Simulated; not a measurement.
System: TiO2.

The calculation's input:

```
crystal:
  lattice:
    - [2.706034, -2.706655, 0.0]
    - [2.706034, 2.706655, 0.0]
    - [-2.633531, 0.0, 4.796637]
  atoms:
    - { symbol: Ti, position: [0.13411, 0.86589, 0.25] }
    - { symbol: Ti, position: [0.86589, 0.13411, 0.75] }
    - { symbol: O, position: [0.331221, 0.088755, 0.667149] }
    - { symbol: O, position: [0.668779, 0.911245, 0.332851] }
    - { symbol: O, position: [0.911245, 0.668779, 0.832851] }
    - { symbol: O, position: [0.088755, 0.331221, 0.167149] }
basis:
  ecutwfc: 500
kpoints:
  mp_grid: { grid: [8, 8, 6] }
hamiltonian:
  xc: r2scan
scf:
  occupations: { method: gaussian, width: 0.02 }
output:
  forces: true
  stress: true
  eigenvalues: true
  populations: true
  write_density: true
  write_potential: true
  elf: true
  volumetric_format: npy
```

Run with:

```sh
dft run input.yaml --threads 1 --pin off --max-ram 2560MiB --backend cpu --events-out ev --progress --plain --runs-dir out
```

Below, planes, directions and counts refer to the conventional cell (a = 5.41 Å, b = 5.41 Å, c = 5.47 Å, α = 90.00°, β = 118.77°, γ = 90.00°).

Space group C2/c; a structure from a database of computed crystals, not necessarily the ambient phase; computed pressure about −6 GPa in this cell; computed without spin polarisation.

The calculation used DFT r2SCAN, scalar-relativistic, plane waves, PAW.

### Predict the valence pseudo-density and electron localisation function between the atoms.

Ti–O (2.00 Å): ρ at the midpoint is about 0.64 e/Å³; the ELF peaks at about 0.85 in the valence shell of O, 0.6 Å from its nucleus, and is about 0.20 at the midpoint; no localised pair shows between them.

### Metal or insulator at this level of theory?

It is gapped, with a Kohn–Sham gap of 2.4 eV on the k-point mesh, an upper bound to the gap of this method.

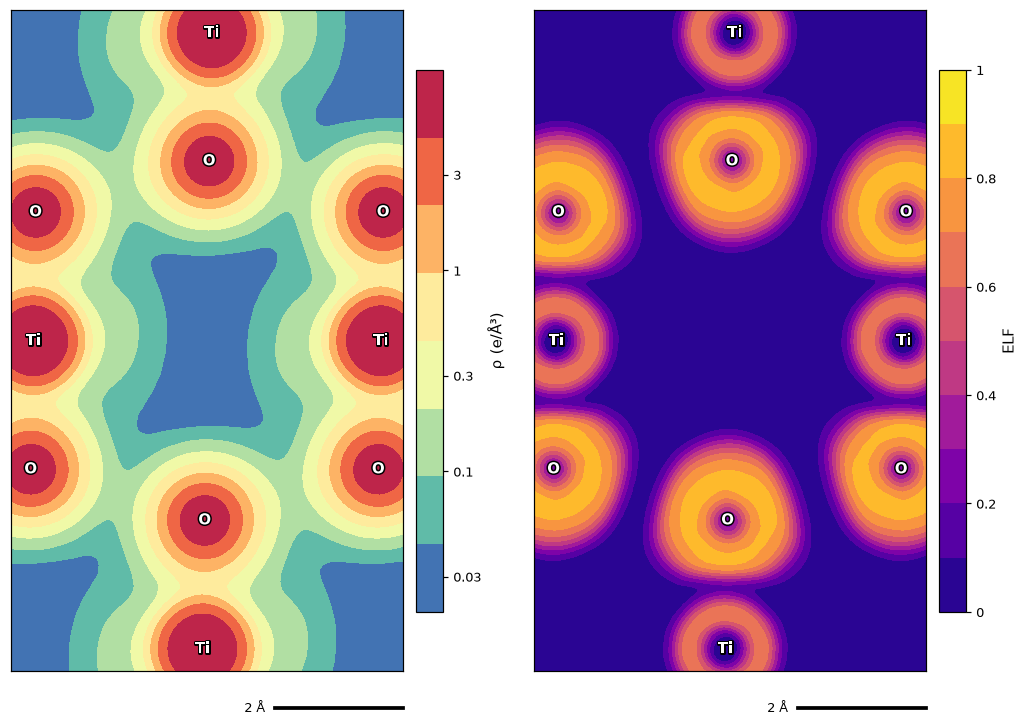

Computed valence pseudo-density and electron localisation function on the (010) plane of the conventional cell, in this order. 

The density is the valence pseudo-density of a PAW calculation; it isn't the true density close to the nuclei.

Run time: a run of the r2SCAN single point behind this (6 atoms in its input) needed 17 s (wall time) on one thread of Intel Xeon 6975P-C (Granite Rapids), with a peak memory of 0.69 GiB. The host was shared, and the program was a development build.
